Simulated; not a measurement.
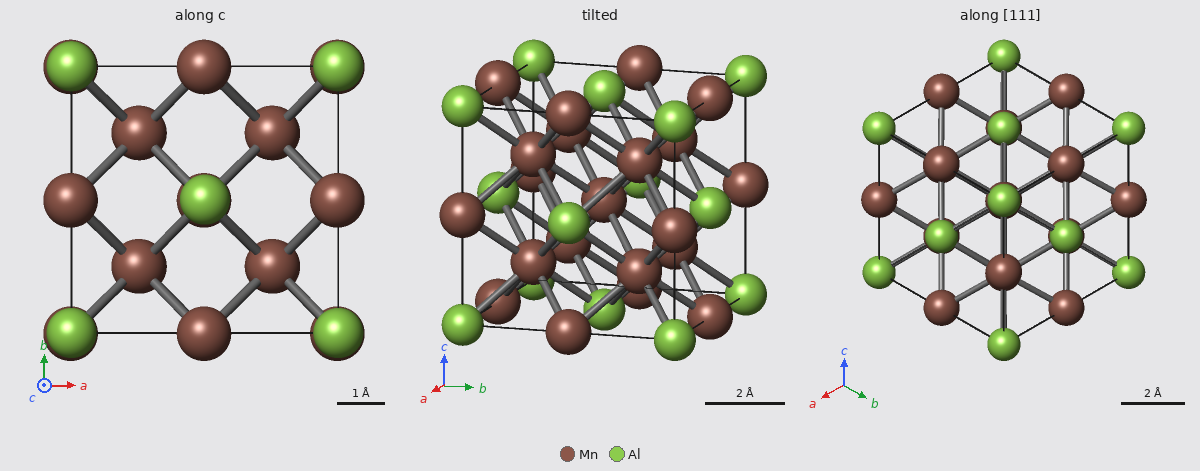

Structure drawing (ball-and-stick), viewed along the c axis, slightly off an axis and along [111]. The drawn cell (a repeat of the simulation cell) is drawn as a box.

Cell constants: a = 5.683 Å, b = 5.683 Å, c = 5.683 Å, α = 90.00°, β = 90.00°, γ = 90.00°.

The composition is Mn$_{3}$Al.

What kind of network do the bonds form?

The bonds build a three-dimensional framework.

Name the symmetric structure of which this is a distorted version.

It is a distorted form of a face-centred cubic structure, space group Fm-3m (No. 225) within 0.25 Å: D0₃ (BiF₃ or Fe₃Al type).

The model was built from a structure listed in the Materials Project. The cell was then strained or its atoms displaced on purpose. The program was used for an electronic-structure calculation on it.

Run time: the PBEsol single point behind this (4 atoms in its input) took 2.7 min of wall time on 2 threads of Arm Neoverse V2, with a peak memory of 1.4 GiB. The host was shared, so the time is rough. The program was a development build.
